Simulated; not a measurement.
System: rocksalt CsI, space group Fm-3m (No. 225), 2 atoms in the primitive cell; cubic a = 7.810 Å. The screening parameter of a hybrid of HSE form with 25 % short-range exact exchange is varied; a larger ω cuts the exact exchange off at shorter range. Method: PAW data sets made for the crystal, no spin polarisation, no spin-orbit coupling, 3×3×3 k mesh, Fermi-Dirac smearing of 0.05 eV.

At ω = 0.3 Å⁻¹ the lowest conduction level lies 4.65 eV (Γ) above the valence top at Γ.

### How does this level move from ω = 0.1 Å⁻¹ to ω = 0.6 Å⁻¹?

Γ falls by 0.94 eV.

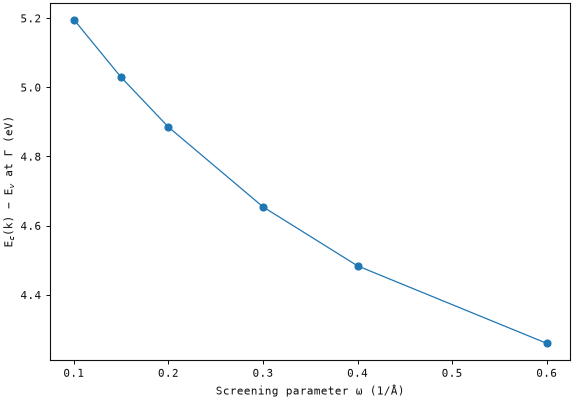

Lowest conduction level at Γ, counted from the valence-band top at Γ.

| screening | Γ (eV) |
| --- | --- |
| ω = 0.1 Å⁻¹ | 5.20 |
| ω = 0.15 Å⁻¹ | 5.03 |
| ω = 0.2 Å⁻¹ | 4.88 |
| ω = 0.3 Å⁻¹ | 4.65 |
| ω = 0.4 Å⁻¹ | 4.48 |
| ω = 0.6 Å⁻¹ | 4.26 |

The k mesh is coarse, so the values aren't converged, least of all with exact exchange. Spin-orbit coupling is left out, which matters for Cs and I. The usual form of CsI is CsCl-type.

Time and hardware: 6 timed runs behind this (inputs of 2 atoms) took 49 to 54 s of wall time each (median 50 s), on one thread of Arm Neoverse V2. Launch command: `dft run input.yaml --threads 1 --pin off --max-ram 3072MiB --backend cpu --events-out ev --progress --plain --runs-dir out`. The hosts were shared with other jobs. The program was a development build.
